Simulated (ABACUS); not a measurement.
## A series of single points on Sc

System: Sc (Fm-3m, 1 atom in the cell).
Method: Kohn-Sham DFT of a periodic cell, PBE, PseudoDojo NC SR 0.4.1 PBE standard, no spin polarisation (ABACUS 3.10.1).

The 7 runs differ only in the geometry, by an even scaling of the cell at fixed fractional positions. The structure derives from an entry of the Crystallography Open Database.

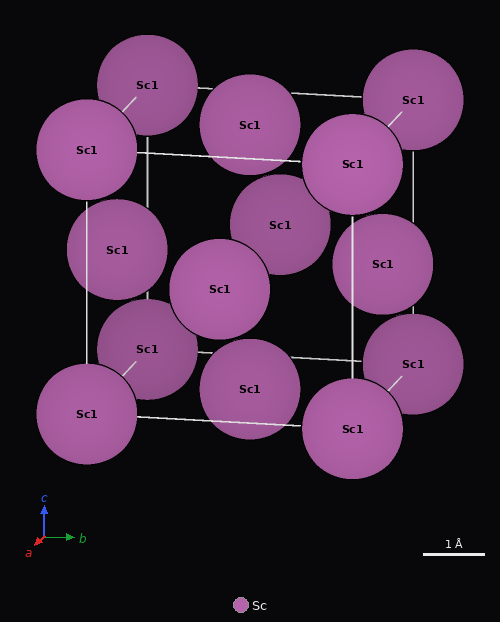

Figure 1. The structure of run 4 (spheres-only view of the cell 4 times as large as that of the calculation, set on its symmetry axes, seen slightly off an axis; atoms are numbered from 1 in the order of the input).

## Input of run 4
```
INPUT_PARAMETERS
suffix              Sc
calculation         scf
basis_type          pw
pseudo_dir          ./
symmetry            1
dft_functional      pbe
ecutwfc             79
pseudo_rcut         10
nspin               1
nbands              10
ks_solver           dav
smearing_method     fd
smearing_sigma      0.00367493
scf_thr             1e-08
scf_nmax            100
mixing_type         broyden
mixing_beta         0.7
cal_force           1
cal_stress          1
kpar                4
```

## File STRU of run 4
```
ATOMIC_SPECIES
Sc 44.9559 Sc.upf

LATTICE_CONSTANT
1.8897261246

LATTICE_VECTORS
0.0000000000 2.2600000000 2.2600000000
2.2600000000 0.0000000000 2.2600000000
2.2600000000 2.2600000000 0.0000000000

ATOMIC_POSITIONS
Direct

Sc
0.0
1
0.0000000000 0.0000000000 0.0000000000 1 1 1
```

## File KPT of run 4
```
K_POINTS
0
Gamma
10 10 10 0 0 0
```

Command:
```bash
OMP_NUM_THREADS=1 mpirun -np 4 abacus > log
```

Run 3 differs from it as follows:
```diff
-0.0000000000 2.2600000000 2.2600000000
-2.2600000000 0.0000000000 2.2600000000
-2.2600000000 2.2600000000 0.0000000000
+0.0000000000 2.2448317577 2.2448317577
+2.2448317577 0.0000000000 2.2448317577
+2.2448317577 2.2448317577 0.0000000000
```

## Results, with one run withheld

```csv
run,volume per atom (Å³),"free energy per atom, from the lowest run given (meV)",pressure (GPa)
1,21.701,69.02,8.12
2,22.163,47.86,6.57
3,22.625,?,?
4,23.086,18.02,3.82
5,23.548,8.73,2.61
6,24.010,2.81,1.48
7,24.472,0.00,0.44
```

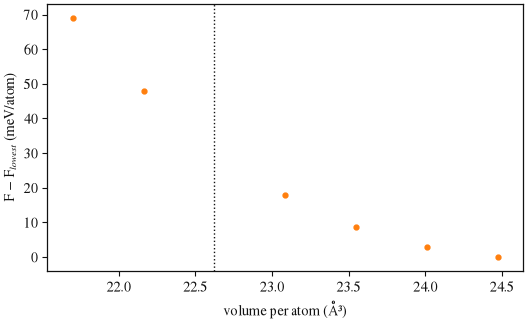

Figure 2. Free energy per atom of the runs given; the dotted line marks run 3.

Estimate the energy of run 3 from the others.

A cubic polynomial in V^(−2/3) (the Birch–Murnaghan form), fitted to the 6 runs given, misses them by at most 0.01 meV per atom. With x = V^(−2/3) − 0.12319 Å⁻², it reads F = 17.04 + 6553.8 x + 6.0698e+05 x² − 2.34e+06 x³ (meV per atom). At run 3 it gives 30.95 meV per atom, and the run itself gives 30.96. The slope of the fit gives a pressure −dF/dV of 5.16 GPa there, and the run prints 5.14 GPa. The fit has no minimum inside this range.

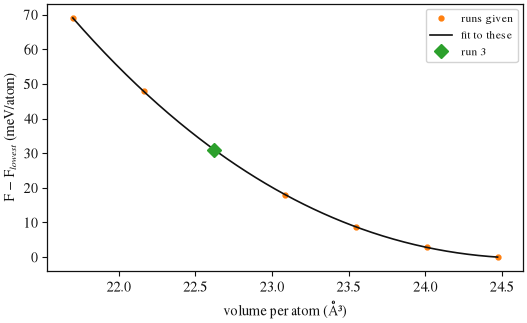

Figure 3. The fit and the withheld run.

## Some lines of the output (run 3)
```
[...]
                          Volume (Bohr^3) = 152.679
                             Volume (A^3) = 22.6246
 E_Fermi        0.7731824894         10.5196874494
 E_Fermi        0.7560538480         10.2866403273
 E_Fermi        0.7590006303         10.3267333574
 E_Fermi        0.7584265141         10.3189221062
 E_Fermi        0.7584076558         10.3186655256
 E_KS(sigma->0) -96.7830578716       -1316.8010569171
 E_Fermi        0.7583986869         10.3185434969
 final etot is -1316.8089591 eV
 EFERMI = 10.318543497 eV
 TOTAL-PRESSURE: 51.442951 KBAR
 !FINAL_ETOT_IS -1316.8089591116984138 eV
```

Time and hardware: 7 timed runs behind this (PBE equation of state) took 4.5 to 7.2 s of wall time each (median 5.1 s), on 4 MPI ranks of Intel Xeon Platinum 8259CL (Skylake/Cascade Lake). The hosts were shared with other jobs.
